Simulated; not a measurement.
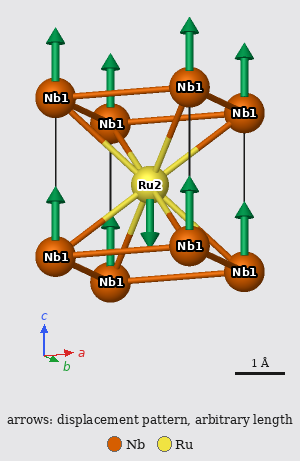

One vibrational mode of a crystal of NbRu at the zone centre. The green arrows give the relative displacements of the atoms. A ball-and-stick model of the cell of the calculation, seen from a free direction.

Computed with DFT LDA, scalar-relativistic, plane waves, PAW.

Input file:
```yaml
crystal:
  lattice:
    - [3.0072575248, 0.0, 0.0]
    - [0.0, 3.0072575248, 0.0]
    - [0.0, 0.0, 3.3625534868]
  atoms:
    - { symbol: Nb, position: [0.0, 0.0, 0.0] }
    - { symbol: Ru, position: [0.5, 0.5, 0.5] }
basis:
  ecutwfc: 420
kpoints:
  mp_grid: { grid: [14, 14, 12] }
hamiltonian:
  xc: lda
scf:
  occupations: { method: fermi_dirac, width: 0.15 }
output:
  eigenvalues: true
phonons:
  method: dfpt
  eigenvectors: true
```

Command:
```bash
dft run input.yaml --threads 1 --pin off --max-ram 3072MiB --backend cpu --events-out ev --progress --plain --runs-dir out
```

The frequencies depend somewhat on the k-mesh and the smearing.

**Describe the mode and give its frequency.**

This is the A₂u mode at 18.1 meV, the lowest optical level, infrared-active by symmetry. The Nb sublattice moves against the Ru sublattice, along c; the kinetic energy is shared as Nb 52 %, Ru 48 %. In this calculation the crystal has no gap, so free carriers would screen its infrared response.

Run time: a run of the LDA phonon calculation behind this took 1.7 min of wall time on one thread of Arm Neoverse V2, with a peak memory of 0.98 GiB. The host was shared, so the time is rough. The program was a development build.
